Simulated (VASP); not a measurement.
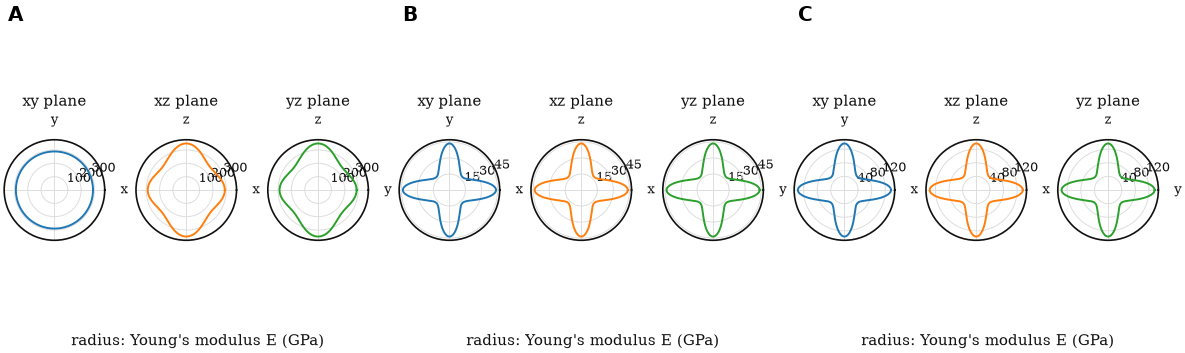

Each panel shows the Young's modulus as a function of direction in the xy, xz and yz planes for one of these solids: AgCl, Fm-3m (No. 225), 20.2 Å³/atom; GaN, P6_3mc (No. 186), 11.3 Å³/atom; SnTe, Fm-3m (No. 225), 31.1 Å³/atom.

Calculation (VASP 6.6.1): plane-wave DFT, no spin polarisation; elastic constants in Voigt order on the axes of the given cell. Level: PBEsol.

Match the panels to the solids.

Answer. A is GaN (E along x, y, z: 289, 289, 349 GPa); B is AgCl (E along x, y, z: 43.5, 43.5, 43.5 GPa); C is SnTe (E along x, y, z: 137, 137, 137 GPa).

Time and hardware: 3 timed runs behind this (PBEsol elastic-constant; inputs of 2 to 4 atoms) took 5.2 to 29 min of wall time each, on 1 to 4 MPI ranks of various Intel Xeon processors. The hosts were shared, so the times are rough.
